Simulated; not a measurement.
# Density-of-states calculation of CdHgTe₂ (part 2 of 2)

Continued. System: CdHgTe₂ (R3m, 4 atoms in the cell). Method: DFT HSE06, scalar-relativistic, plane waves, PAW, no spin polarisation; cutoff 420 eV, 4×4×4 k-mesh, Gaussian smearing of 0.05 eV. The structure derives from a Materials Project entry.

Geometry of the input (Å; fractional positions):
```
2.3248  1.3422  7.5754
-2.3248  1.3422  7.5754
0.0000  -2.6845  7.5754
Cd 0.9997  0.9997  0.9997
Hg 0.5000  0.5000  0.5000
Te 0.1247  0.1247  0.1247
Te 0.6255  0.6255  0.6255
```

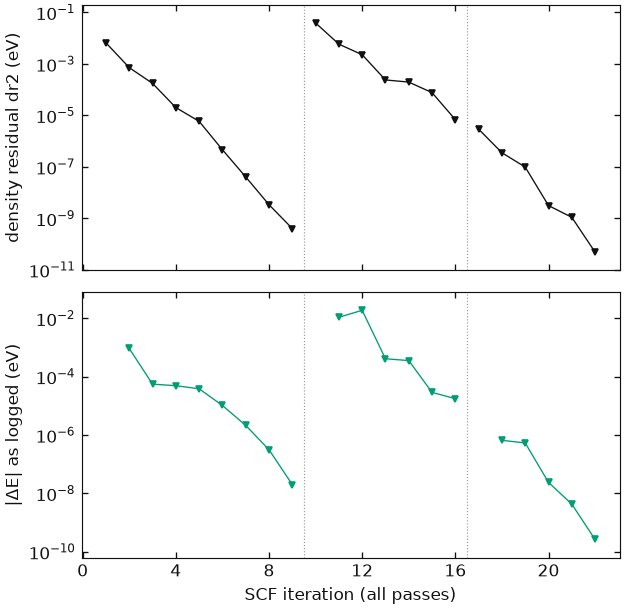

Convergence of the self-consistent field: density residual dr2 and size of the energy change against the SCF iteration. The run starts with a semilocal functional; after that each stretch between dotted lines is one SCF of the hybrid functional between two exact rebuilds of the exchange operator by the outer loop. Early passes are stopped at a loose threshold. The passes take 9, 7 and 6 iterations.

```
hybrid outer 2: dexx = +9.729e-7 eV, tail = 4.51e-8 eV, Δε = 3.05e-3 eV (about 7.94e-5 eV left of the loop's levels), ΔF = 6.87e-3 eV/Å (tail 8.72e-4)
hybrid SCF converged: 2 outer / 13 inner (+9 warm-up), last move |dexx| = 9.73e-7 eV, tail = 4.51e-8 eV
Stability not checked: this state was not tested for a lower state beside it, because the functional holds exact exchange (a hybrid, or Hartree-Fock), whose exchange loop this test does not read (fock_operator; see scf.lower_state_search)
Free energy (F): -36045.139577 eV
Frozen-core exchange: fock
Harris-Foulkes:  -36045.139577 eV  (|F-HF|=1.46e-11)
Internal energy: -36045.139577 eV  (E = F + TS)
E sigma→0 (E₀):  -36045.139577 eV
Fermi energy:    7.266592 eV
--- Per-component energies (eV) ---
  E_band       = -1771.778655
  E_kinetic    = 1468.384024
  E_local      = -10423.482786  (includes V_loc(G=0)·N_el)
  E_nonlocal   = -513.591411
  E_hartree    = 5157.708603
  E_xc         = -516.038994
  E_vxc        = -549.225651  (∫ρ·V_xc dr)
  E_exx        = -256.345800  (= α·E_x^exact, valence–valence)
  E_paw        = -23242.831789  (= ΣΔE_a)
  E_vpaw       = -1556.591612  (= ΣTr[D̂ρ^β])
  E_aug_tail   = 0.000522  (compensation charges beyond the density's cutoff)
  E_ewald      = -7716.146430
  E_core_change = -2.795517  (= ΣΔE_core)
  E_smearing   = -0.000000  (= −TS)
  E_closure    = 0.000001  (closes the sum)
  Σ components = -36045.139577   (vs F -36045.139577, Δ=0.00e0)
--- Forces (eV/Å), atoms counted from 1 ---
  atom   1  Cd     0.00000000     0.00000000     0.00082984
  atom   2  Hg     0.00000000     0.00000000     0.03918898
  atom   3  Te     0.00000000     0.00000000     0.02612930
  atom   4  Te     0.00000000    -0.00000000    -0.06594172
  max |Σ_I F_I| component: 2.06e-4 eV/Å
--- Stress (GPa, compression-positive) ---
        0.050034       0.000000       0.000000
        0.000000       0.050034      -0.000000
        0.000000      -0.000000      -0.206534
  P = ⅓ Tr σ = -0.0355 GPa (-0.355 kbar)
--- Band table (eV; the first three rows and the last of 13) ---
  k-point 0: bands = ["-112.2909", "-100.5221", "-60.2425", "-60.2398", "-60.2398", "-59.4876", "-59.4868", "-59.4868", "-31.6208", "-31.6208", "-31.6061", "-31.6032", "-31.6032", "-31.5139", "-31.5007", "-31.5007", "-31.4787", "-31.4787", "-5.3356", "-4.8599", "-2.7479", "-2.7479", "-2.5451", "-2.5451", "-2.5083", "-0.9302", "-0.9302", "-0.5374", "-0.5374", "-0.5346", "1.9522", "6.0589", "6.0589", "6.9865", "6.9941", "6.9941", "7.5356", "9.1068", "12.2463", "12.2463", "12.2696", "12.9285", "12.9285", "14.7463", "14.8048", "16.1589", "17.3871", "17.3871", "17.8394", "17.8394", "17.8718"]
  k-point 1: bands = ["-112.2909", "-100.5221", "-60.2425", "-60.2398", "-60.2397", "-59.4876", "-59.4867", "-59.4865", "-31.6209", "-31.6207", "-31.6060", "-31.6031", "-31.6031", "-31.5138", "-31.5007", "-31.5007", "-31.4787", "-31.4785", "-5.1120", "-4.7886", "-2.7099", "-2.6612", "-2.5641", "-2.5412", "-2.4105", "-0.8561", "-0.8304", "-0.5878", "-0.5317", "-0.4285", "2.1462", "4.3069", "4.4507", "5.6449", "6.2297", "6.2537", "9.5752", "10.5023", "11.5948", "12.5641", "13.2629", "13.3567", "14.1186", "14.4002", "15.2703", "15.9282", "16.8000", "16.9811", "17.3559", "18.3911", "18.6477"]
  k-point 2: bands = ["-112.2909", "-100.5221", "-60.2425", "-60.2397", "-60.2396", "-59.4876", "-59.4866", "-59.4863", "-31.6210", "-31.6207", "-31.6060", "-31.6031", "-31.6031", "-31.5137", "-31.5008", "-31.5007", "-31.4787", "-31.4784", "-4.8214", "-4.7786", "-2.6770", "-2.6129", "-2.5476", "-2.5304", "-2.2292", "-0.7937", "-0.7208", "-0.5415", "-0.5073", "-0.2732", "1.9159", "2.6412", "4.6766", "4.8392", "5.3603", "5.5489", "10.0862", "10.5020", "11.9854", "12.1297", "13.8496", "13.9711", "14.4157", "14.6208", "16.6469", "16.8024", "18.3218", "18.4152", "18.6224", "18.8132", "19.2014"]
  k-point 12: bands = ["-112.2909", "-100.5221", "-60.2425", "-60.2398", "-60.2398", "-59.4876", "-59.4868", "-59.4868", "-31.6208", "-31.6208", "-31.6061", "-31.6032", "-31.6032", "-31.5139", "-31.5007", "-31.5007", "-31.4787", "-31.4787", "-5.1778", "-5.0127", "-2.7470", "-2.7470", "-2.5664", "-2.5442", "-2.5442", "-0.9335", "-0.9335", "-0.7666", "-0.5382", "-0.5382", "3.5421", "4.2907", "6.3073", "6.3073", "6.6630", "6.6630", "8.7199", "9.4836", "12.7419", "12.7779", "12.7779", "12.9120", "12.9120", "13.0326", "15.8639", "15.9439", "16.2760", "16.2760", "16.4210", "16.4210", "18.5333"]
--- Löwdin populations: 4 sites ---
  site symbol       q [e]
     0     Cd     18.8114
     1     Hg     18.9760
     2     Te     16.8454
     3     Te     16.9384
  spilling = 0.005955 (of n_electrons = 72.000000)
```

File populations.tsv
```
# site	symbol	l	j	q
# orbitals = lowdin
# n_electrons = 72.000000
# spilling = 0.005955
0	Cd	0_4S	-	1.996818
0	Cd	0_5S	-	0.826879
0	Cd	1_4P	-	5.999378
0	Cd	2_4D	-	9.988369
1	Hg	0_5S	-	1.992798
1	Hg	0_6S	-	1.010463
1	Hg	1_5P	-	5.999168
1	Hg	2_5D	-	9.973552
2	Te	0_5S	-	1.908836
2	Te	1_5P	-	4.937071
2	Te	2_4D	-	9.999444
3	Te	0_5S	-	1.895501
3	Te	1_5P	-	5.043539
3	Te	2_4D	-	9.999389
```

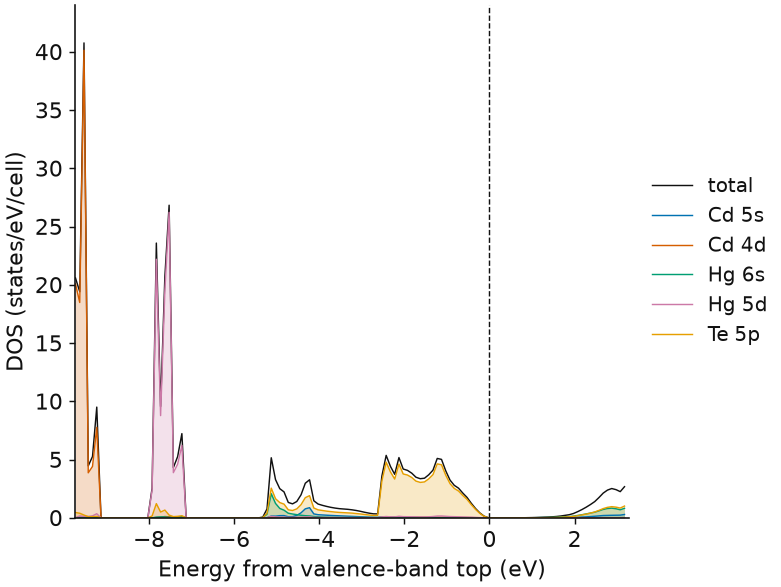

Density of states (projected on Löwdin-orthogonalised atomic shells), with energies from the valence-band top. There is a gap of 0.54 eV on the k-point mesh.

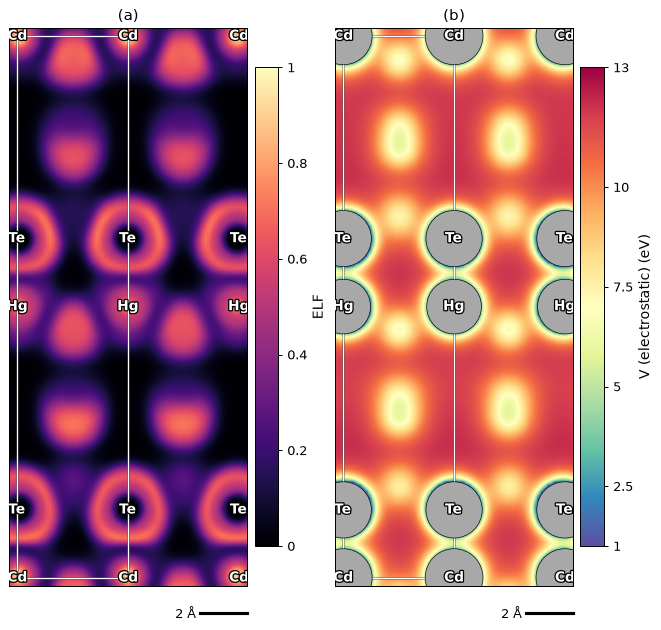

(a) electron localisation function; (b) electrostatic potential (local pseudopotential plus Hartree) felt by an electron on the (100) plane of the conventional cell. Grey discs, where drawn, cover atomic cores. The section cuts through Cd, Hg and Te sites. Cd–Te (2.84 Å): the ELF is about 0.50 at the midpoint. Hg–Te (2.85 Å): the ELF peaks at about 0.65 in the valence shell of Te, 1.2 Å from its nucleus, and drops to about 0.20 between the two atoms. The strong features right at Cd and Hg lie inside the PAW spheres (semicore, d or f shells) and say nothing about bonding. Outside the cores the potential energy rises away from the atoms and is highest about 2.8 Å from the nearest atoms; outside the discs it spans about 10 eV, and its zero is arbitrary. The plotted fields are those of the smooth pseudo-waves, so they aren't physical inside the PAW spheres.

The HSE06 single point behind this (4 atoms in its input) took 67 s of wall time on 4 threads of Arm Neoverse V1, with a peak memory of 3 GiB. Command: `dft run input.yaml --threads 4 --pin off --max-ram 8192MiB --backend cpu --events-out ev --progress --plain --runs-dir out`. The host was shared, so the time is rough. The program was a development build.
